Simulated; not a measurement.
# Two runs on BN

System: BN (P1, 12 atoms in the cell, total charge +1).
Method of run A: DFT, PBEsol, plane waves, PAW, no spin polarisation.

The structure derives from a Materials Project entry. Text and figures count atoms from 1; the logs count them from 0 in places.

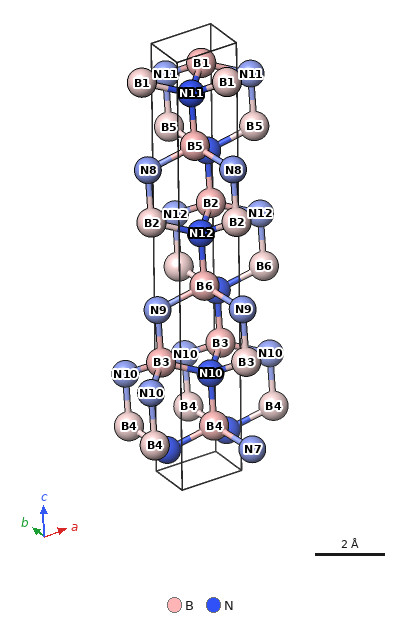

The input geometry (ball-and-stick view of the cell of the calculation, set on other vectors, seen slightly off an axis; neighbours outside the cell are drawn fainter; atoms are numbered from 1 in the order of the input).

## Input, run A
```yaml
crystal:
  lattice:
    - [-2.5410113134, 0.0, 0.0]
    - [-1.2705056567, -2.2005803487, 0.0]
    - [-1.0164045254, 0.0, 12.6098865131]
  atoms:
    - { symbol: B, position: [0.6416889339, 0.6666666667, 0.062444332] }
    - { symbol: B, position: [0.5083556005, 0.6666666667, 0.3957776653] }
    - { symbol: B, position: [0.3750222672, 0.6666666667, 0.7291109987] }
    - { symbol: B, position: [-0.0249777328, 0.3333333333, 0.8957776653] }
    - { symbol: B, position: [0.2416889339, 0.3333333333, 0.2291109987] }
    - { symbol: B, position: [0.1083556005, 0.3333333333, 0.562444332] }
    - { symbol: "N", position: [0.2916177328, 0.6666666667, 0.9376223347] }
    - { symbol: "N", position: [0.5582843995, 0.6666666667, 0.270955668] }
    - { symbol: "N", position: [0.4249510661, 0.6666666667, 0.6042890013] }
    - { symbol: "N", position: [0.0249510661, 0.3333333333, 0.770955668] }
    - { symbol: "N", position: [0.2916177328, 0.3333333333, 0.1042890013] }
    - { symbol: "N", position: [0.1582843995, 0.3333333333, 0.4376223347] }
basis:
  ecutwfc: 420
  ecutrho_ratio: 12
kpoints:
  mp_grid: { grid: [10, 10, 2] }
hamiltonian:
  xc: pbesol
scf:
  occupations: { method: gaussian, width: 0.05 }
output:
  forces: true
  eigenvalues: true
  stress: true
total_charge: 1
```

Command:
```bash
dft run input.yaml --threads 2 --pin off --max-ram 5120MiB --backend cpu --events-out ev --progress --plain --runs-dir out
```

Hardware: 2 threads of Intel Xeon (Granite Rapids), 32 GiB of memory available, shared host.

## Output, shortened to warnings, some set-up lines, iterations and results (run A)
```
Basis set: ecut = 420 eV, 1395 PW (Γ), exchange–correlation on 60×60×300 points (8 copies of the dense FFT grid, shifted against one another)
Symmetry: 1 space group operations
k-points: 104 of 200 (time reversal used)
Initial density: superposition of atomic densities (neutral atoms scaled as one to the charged cell's electrons: chi_scale 0, normalization atom), corrected by the library's trained network
[...]
SCF iter   1: F=—  HF=-3211.547291 eV  |F-HF|=—  |Δ(HF+E_count)|=         —  Δρ=2.72e-2  dr2=2.86e0  ethr=1.77e-3  ⟨swp⟩=6.1  Hψ=16516  notcnv=0  defer=264
SCF iter   2: F=—  HF=-3211.457274 eV  |F-HF|=—  |Δ(HF+E_count)|=   9.00e-2  Δρ=1.31e-2  dr2=1.42e0  ethr=1.77e-3  ⟨swp⟩=1.0  Hψ=4578  notcnv=0  defer=297
SCF iter   3: F=—  HF=-3211.385583 eV  |F-HF|=—  |Δ(HF+E_count)|=   7.17e-2  Δρ=4.79e-3  dr2=1.45e-1  ethr=1.77e-3  ⟨swp⟩=1.8  Hψ=3271  notcnv=0  defer=297
SCF iter   4: F=—  HF=-3211.374315 eV  |F-HF|=—  |Δ(HF+E_count)|=   1.13e-2  Δρ=1.39e-3  dr2=1.26e-2  ethr=3.08e-4  ⟨swp⟩=1.8  Hψ=4379  notcnv=0  defer=655
SCF iter   5: F=—  HF=-3211.373427 eV  |F-HF|=—  |Δ(HF+E_count)|=   8.88e-4  Δρ=5.61e-4  dr2=2.54e-3  ethr=2.68e-5  ⟨swp⟩=1.0  Hψ=3100  notcnv=0  defer=667
SCF iter   6: F=—  HF=-3211.373305 eV  |F-HF|=—  |Δ(HF+E_count)|=   1.22e-4  Δρ=2.11e-4  dr2=6.24e-4  ethr=5.41e-6  ⟨swp⟩=1.0  Hψ=3116  notcnv=0  defer=665
SCF iter   7: F=—  HF=-3211.373268 eV  |F-HF|=—  |Δ(HF+E_count)|=   3.73e-5  Δρ=1.31e-4  dr2=1.52e-4  ethr=1.33e-6  ⟨swp⟩=1.0  Hψ=3070  notcnv=0  defer=665
SCF iter   8: F=—  HF=-3211.373259 eV  |F-HF|=—  |Δ(HF+E_count)|=   8.71e-6  Δρ=7.63e-5  dr2=1.98e-5  ethr=3.23e-7  ⟨swp⟩=1.0  Hψ=3099  notcnv=0  defer=665
SCF iter   9: F=—  HF=-3211.373260 eV  |F-HF|=—  |Δ(HF+E_count)|=   7.55e-7  Δρ=2.60e-5  dr2=3.36e-6  ethr=4.22e-8  ⟨swp⟩=1.0  Hψ=3278  notcnv=0  defer=667
SCF iter  10: F=—  HF=-3211.373260 eV  |F-HF|=—  |Δ(HF+E_count)|=   9.73e-8  Δρ=7.84e-6  dr2=3.68e-7  ethr=7.16e-9  ⟨swp⟩=1.0  Hψ=3079  notcnv=0  defer=667
SCF iter  11: F=-3211.373260 eV  HF=-3211.373260 eV  |F-HF|=2.41e-8  |Δ(HF+E_count)|=   2.01e-8  Δρ=2.73e-6  dr2=2.57e-8  ethr=2.13e-10  ⟨swp⟩=13.7  Hψ=17073  notcnv=0
SCF 1 converged in 11 iterations: F = -3211.373260 eV  dr2 = 2.57e-8
SCF converged after 11 iterations
Free energy (F): -3211.373260 eV
Harris-Foulkes:  -3211.373260 eV  (|F-HF|=2.41e-8)
Internal energy: -3211.367393 eV  (E = F + TS)
E sigma→0 (E₀):  -3211.370326 eV
Entropy (-TS):   -0.005867 eV (-0.489 meV/atom)
Fermi energy:    10.457427 eV
--- Per-component energies (eV) ---
  E_band       = 149.123294
  E_kinetic    = 1080.849062
  E_local      = -1023.681501  (includes V_loc(G=0)·N_el)
  E_nonlocal   = 338.224108
  E_hartree    = 281.765512
  E_xc         = -542.994638
  E_vxc        = -677.165745  (∫ρ·V_xc dr)
  E_paw        = -1188.834375  (= ΣΔE_a)
  E_vpaw       = -132.633018  (= ΣTr[D̂ρ^β])
  E_aug_tail   = -0.000001  (compensation charges beyond the density's cutoff)
  E_ewald      = -2156.952418
  E_core_change = 0.256859  (= ΣΔE_core)
  E_smearing   = -0.005867  (= −TS)
  E_closure    = -0.000000  (closes the sum)
  E_deformation_potential = 20.885794  (in the stress; not in F)
  Σ components = -3211.373260   (vs F -3211.373260, Δ=0.00e0)
--- Forces (eV/Å), atoms counted from 1 ---
  atom   1  B      1.78563565    -0.42369323     1.59833052
  atom   2  B     -0.01895913     0.00039124    -0.09926926
  atom   3  B     -0.06216780     0.04102977    -0.17614602
  atom   4  B     -0.20295714     0.54983336     0.48621376
  atom   5  B      0.02992248     0.06096241     0.80342142
  atom   6  B     -0.01475333    -0.00605486    -0.34867432
  atom   7  N     -2.00287445    -1.26157301    -1.60213994
  atom   8  N      0.04405912     0.06831654    -0.37888260
  atom   9  N      0.04419420    -0.00210392     0.43699715
  atom  10  N     -0.00712214    -0.06965839    -0.14218727
  atom  11  N      0.40084301     1.04655354    -0.82082602
  atom  12  N      0.00418062    -0.00400399     0.24315813
  max |Σ_I F_I| component: 4.45e-6 eV/Å
--- Stress (GPa, compression-positive) ---
        6.136468       1.028153       8.729362
        1.028155      14.694973       4.095304
        8.729365       4.095304      16.122759
  P = ⅓ Tr σ = 12.3181 GPa (123.181 kbar)
```

For run B the input was changed thus:
```diff
-  ecutrho_ratio: 12
-total_charge: 1
```

How does run B compare with run A?

The total energies belong to different systems, so their difference says nothing on which is more stable or more accurate. A gap of 2.82 eV opens on the mesh, where run A has none. The pressure goes from 12.32 to 0.82 GPa. The largest force goes from 2.858 to 3.249 eV/Å. A charged cell is computed with a uniform neutralising background, so its energy and pressure depend on the cell and aren't those of a real crystal. The SCF takes 6 iterations against 11.

## Output, shortened to warnings, some set-up lines, iterations and results (run B)
```
Basis set: ecut = 420 eV, 1395 PW (Γ), exchange–correlation on 36×36×180 points (8 copies of the dense FFT grid, shifted against one another)
Symmetry: 1 space group operations
k-points: 104 of 200 (time reversal used)
Initial density: superposition of atomic densities (neutral atoms: chi_scale 0, normalization atom), corrected by the library's trained network
[...]
SCF iter   1: F=—  HF=-3200.500943 eV  |F-HF|=—  |Δ(HF+E_count)|=         —  Δρ=1.16e-2  dr2=8.75e-2  ethr=1.77e-3  ⟨swp⟩=6.1  Hψ=16600  notcnv=0  defer=269
SCF iter   2: F=—  HF=-3200.476396 eV  |F-HF|=—  |Δ(HF+E_count)|=   2.45e-2  Δρ=2.56e-3  dr2=6.82e-3  ethr=1.82e-4  ⟨swp⟩=2.9  Hψ=7338  notcnv=0  defer=646
SCF iter   3: F=—  HF=-3200.474845 eV  |F-HF|=—  |Δ(HF+E_count)|=   1.55e-3  Δρ=7.26e-4  dr2=7.65e-4  ethr=1.42e-5  ⟨swp⟩=2.7  Hψ=5115  notcnv=0  defer=334
SCF iter   4: F=—  HF=-3200.474697 eV  |F-HF|=—  |Δ(HF+E_count)|=   1.48e-4  Δρ=1.79e-4  dr2=3.06e-5  ethr=1.59e-6  ⟨swp⟩=2.5  Hψ=4655  notcnv=0  defer=334
SCF iter   5: F=—  HF=-3200.474606 eV  |F-HF|=—  |Δ(HF+E_count)|=   9.14e-5  Δρ=6.39e-5  dr2=4.50e-6  ethr=6.38e-8  ⟨swp⟩=2.0  Hψ=4918  notcnv=0  defer=334
SCF iter   6: F=-3200.474605 eV  HF=-3200.474605 eV  |F-HF|=3.49e-8  |Δ(HF+E_count)|=   1.24e-6  Δρ=1.28e-5  dr2=6.72e-8  ethr=2.08e-10  ⟨swp⟩=10.6  Hψ=18810  notcnv=0
SCF 1 converged in 6 iterations: F = -3200.474605 eV  dr2 = 6.72e-8
SCF converged after 6 iterations
Free energy (F): -3200.474605 eV
Harris-Foulkes:  -3200.474605 eV  (|F-HF|=3.49e-8)
Internal energy: -3200.474605 eV  (E = F + TS)
E sigma→0 (E₀):  -3200.474605 eV
Fermi energy:    13.094467 eV
--- Per-component energies (eV) ---
  E_band       = 163.237531
  E_kinetic    = 1110.103689
  E_local      = -1036.793380  (includes V_loc(G=0)·N_el)
  E_nonlocal   = 340.866364
  E_hartree    = 289.259295
  E_xc         = -556.109383
  E_vxc        = -694.273057  (∫ρ·V_xc dr)
  E_paw        = -1191.106218  (= ΣΔE_a)
  E_vpaw       = -135.185236  (= ΣTr[D̂ρ^β])
  E_aug_tail   = 0.000588  (compensation charges beyond the density's cutoff)
  E_ewald      = -2156.952418
  E_core_change = 0.256859  (= ΣΔE_core)
  E_smearing   = -0.000000  (= −TS)
  E_closure    = -0.000000  (closes the sum)
  Σ components = -3200.474605   (vs F -3200.474605, Δ=0.00e0)
--- Forces (eV/Å), atoms counted from 1 ---
  atom   1  B      2.22838540    -0.17818207     0.70250796
  atom   2  B      0.00146725     0.01848225     0.15518845
  atom   3  B     -0.02432777    -0.00681643     0.17609875
  atom   4  B     -0.07364533     0.60446645    -0.01426677
  atom   5  B      0.13426613     0.25245178     0.32041967
  atom   6  B     -0.00116824    -0.00021238     0.15148806
  atom   7  N     -2.45917991    -1.55190488    -1.44882604
  atom   8  N      0.01108857     0.04160831    -0.13704318
  atom   9  N     -0.00289451    -0.00097443    -0.16066843
  atom  10  N     -0.14150174    -0.08218718    -0.38102477
  atom  11  N      0.32644763     0.90136516     0.78877545
  atom  12  N      0.00107023     0.00192640    -0.15260404
  max |Σ_I F_I| component: 4.51e-5 eV/Å
--- Stress (GPa, compression-positive) ---
       -9.312074       1.378659      11.760102
        1.378660       1.665808       6.173680
       11.760106       6.173680      10.107056
  P = ⅓ Tr σ = 0.8203 GPa (8.203 kbar)
```

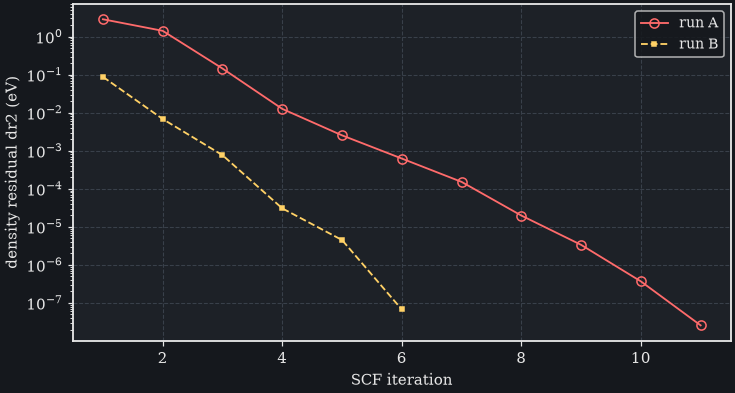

Convergence of the two runs: density residual dr2 against the SCF iteration. Run A takes 11 iterations in all, and run B takes 6.

## The two runs side by side

```csv
quantity,run A,run B
outcome,converged,converged
free energy per atom (eV),−267.6144,−266.7062
"energy per atom, smearing taken to zero (eV)",−267.6142,−266.7062
gap on the mesh (eV),0.00,2.82
pressure (GPa),12.32,0.82
largest force (eV/Å),2.858,3.249
SCF iterations,11,6
irreducible k-points,104,104
plane waves at Γ,1395,1395
wall time (shared host),5.8 s,4.7 s
```

For run A: The cell holds an odd number of electrons but the run has no spin polarisation.
